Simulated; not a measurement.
CdTe. A set of calculations on one system.

Space group F-43m; the calculation finds a residual pressure of about 4 GPa at this fixed cell.

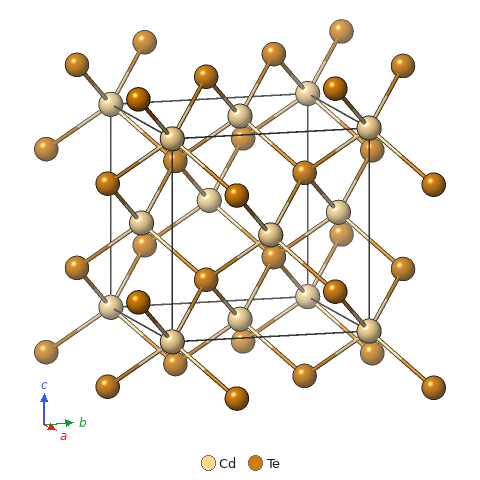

The conventional cell.

The calculation's input:

```
crystal:
  lattice:
    - [0.0, 3.205, 3.205]
    - [3.205, 0.0, 3.205]
    - [3.205, 3.205, 0.0]
  atoms:
    - { symbol: Cd, position: [0.0, 0.0, 0.0] }
    - { symbol: Te, position: [0.25, 0.25, 0.25] }
basis:
  ecutwfc: 500
  fft_grid_basis: typed
kpoints:
  mp_grid: { grid: [8, 8, 8] }
hamiltonian:
  xc: pbe
  pseudopotentials: { kind: paw }
scf:
  occupations: { method: gaussian, width: 0.05 }
output:
  forces: true
  stress: true
  eigenvalues: true
  bader: true
  write_density: true
  volumetric_format: npy
  elf: true
```

Command:

```sh
dft run input.yaml --threads 2 --pin off --max-ram 4096MiB --backend cpu --events-out ev --progress --plain --runs-dir out
```

The picture shows the conventional cell (a = 6.41 Å, b = 6.41 Å, c = 6.41 Å, α = 90.00°, β = 90.00°, γ = 90.00°).

Method: DFT PBE, scalar-relativistic, plane waves, PAW.

Core electrons are frozen (PAW), so the maps are meaningful between the atoms, not at the nuclei.

### 1. Bonding charge

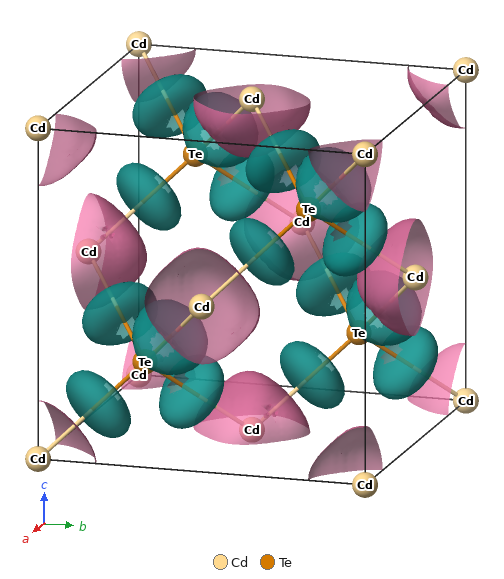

Density of the crystal less the sum of free-atom densities: teal surfaces at +0.03 and pink ones at −0.03 e/Å³, in the conventional cell seen slightly off an axis (the regions close to the nuclei are left out). Cores are masked to 0.9 Å (Cd) and 0.9 Å (Te).

Where does charge go when the atoms form this crystal?

Cd–Te (2.78 Å): Δρ is +0.07 e/Å³ at the midpoint.
Over the whole cell, outside the masked cores, the largest gain, 0.08 e/Å³, lies 1.2 Å from a tellurium nucleus and 1.5 Å from a cadmium one, and the largest loss lies at the edge of the masked core of Cd.
In all about 0.18 e an atom is rearranged against the free atoms.
Bader charges: Cd +0.49 and Te −0.49 e.

### 2. States by energy

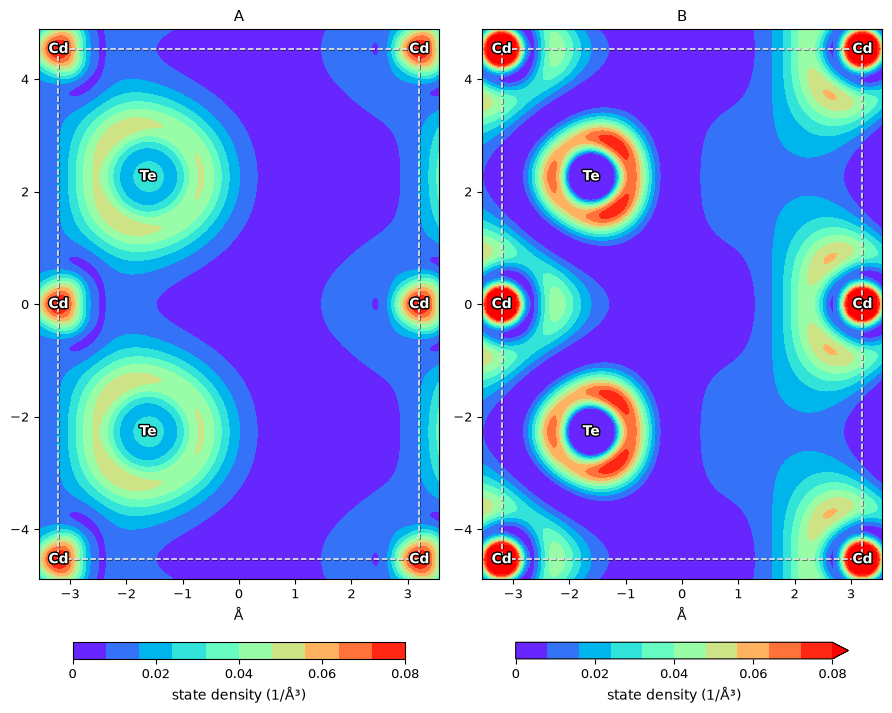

CdTe: densities of the states in two energy windows, on the (101) plane of the conventional cell.

Match the panels to the energy ranges (zero at the valence-band maximum): −3.1 to −1.5 eV and +0.9 to +1.5 eV.

Panel A: −3.1 to −1.5 eV, the middle third of the upper valence band, mainly Te 5p (90 %).
Panel B: +0.9 to +1.5 eV, the bottom of the conduction band, mainly Cd 5s (70 %) and Te 5s (30 %).
The characters are Löwdin shares on a minimal set of atomic orbitals.

### 3. Moving an atom

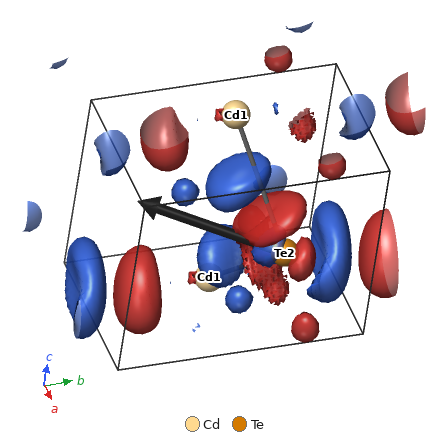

Te2 was moved by 0.10 Å roughly along [0 −2 1] in the axes of the cell drawn (arrow, not to scale). Change of the density less the rigid motion of the neutral atom's own density: blue surfaces at +0.006 and red ones at −0.006 e/Å³, in the cell of the calculation (origin moved) seen at an oblique angle.

Describe the electronic response.

About 0.06 e is rearranged in the cell. Outside the cores the largest gain lies at the edge of the masked core of Te, and the largest loss, 0.014 e/Å³, lies 1.2 Å from a cadmium nucleus and 1.6 Å from a tellurium one.

How much does the computed force on the atom change?

The force on it changes by 0.47 eV/Å along the move, against it: a stiffness of about 4.7 eV/Å² for this sublattice shift.

### 4. Change of volume

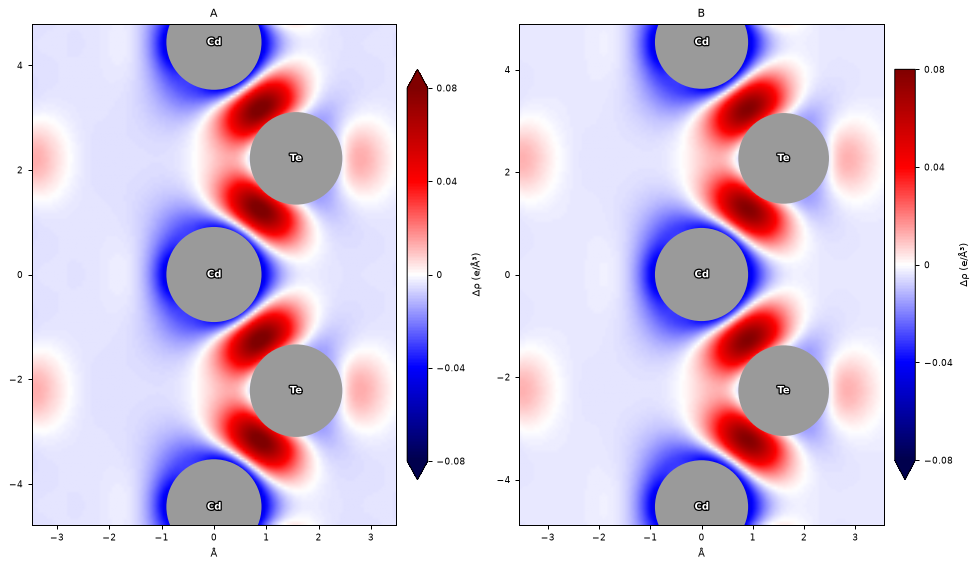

CdTe: deformation density on the (110) plane of the conventional cell at two volumes, with the same fractional coordinates and one colour scale. Grey discs cover the cores. Panel A has 94 % of the volume of panel B.

What changes between the database cell and the scaled one?

From B to A, Cd–Te goes from 2.78 to 2.72 Å, and Δρ at its midpoint from +0.067 to +0.071 e/Å³. The pressure is 4.2 GPa in B and 8.1 GPa in A. Bader charges in B: Cd +0.49 and Te −0.49 e; in A: Cd +0.47 and Te −0.47 e. The rearranged charge is 0.18 e an atom in B and 0.18 e in A.

### 5. Another level of theory

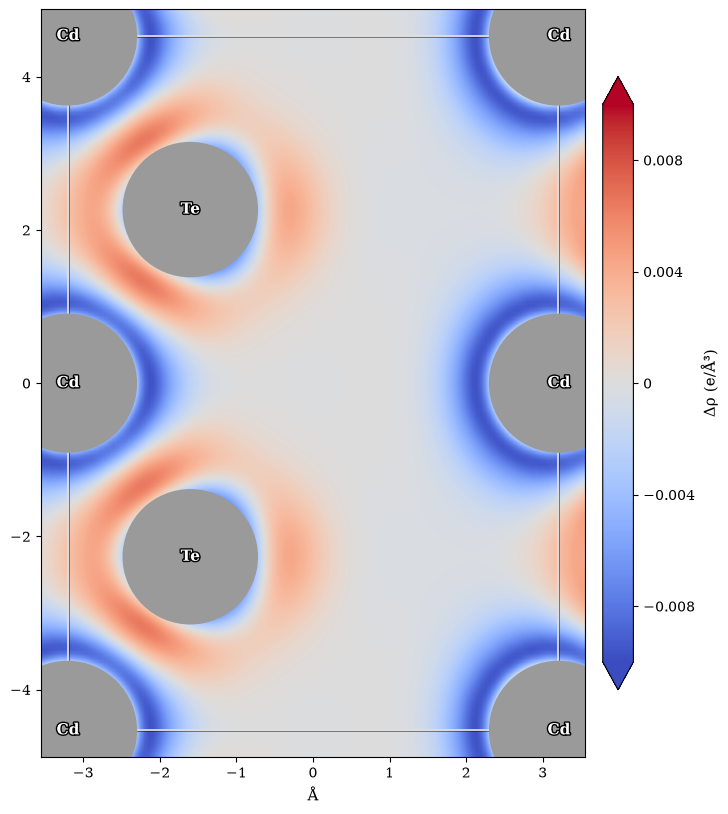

CdTe: difference of two self-consistent densities at the same geometry, ρ(HSE06) − ρ(PBE), on the (011) plane of the conventional cell. Grey discs cover the cores, where the PAW densities can't be compared. Cores are masked to 0.9 Å (Cd) and 0.9 Å (Te).

Both runs: unnamed code, scalar-relativistic, plane waves and PAW, same cutoff, k-points and PAW files (made with PBE).

What differs between the two levels of theory?

Against PBE, and outside the masked cores, the largest gain, 0.006 e/Å³, lies 1.1 Å from a tellurium nucleus and 1.7 Å from a cadmium one, and the largest loss, 0.010 e/Å³, lies 1.1 Å from a cadmium nucleus.
Bader charges are Cd +0.49 and Te −0.49 e with PBE and Cd +0.60 and Te −0.60 e with HSE06.
At this volume the pressure is 4 GPa with PBE and roughly 3 GPa with HSE06.
The gap on the mesh is 0.87 eV with PBE and 1.75 eV with HSE06.

### 6. Putting it together

Charge passes from Cd (Pauling electronegativity 1.69) to Te (2.10), the direction that the scale predicts; the Bader charges fall short of whole formal charges, as they usually do. The two pressures give a mean stiffness −ΔP/Δln V of about 62 GPa over this range, with the atoms held at their fractional positions.

Timing: 5 timed runs behind this (inputs of 2 atoms) took 3.5 s to 4.2 min of wall time each (median 21 s), on 2 threads of AMD EPYC 7R43 (Zen 3). The hosts were shared, so the times are rough. The program was a development build.
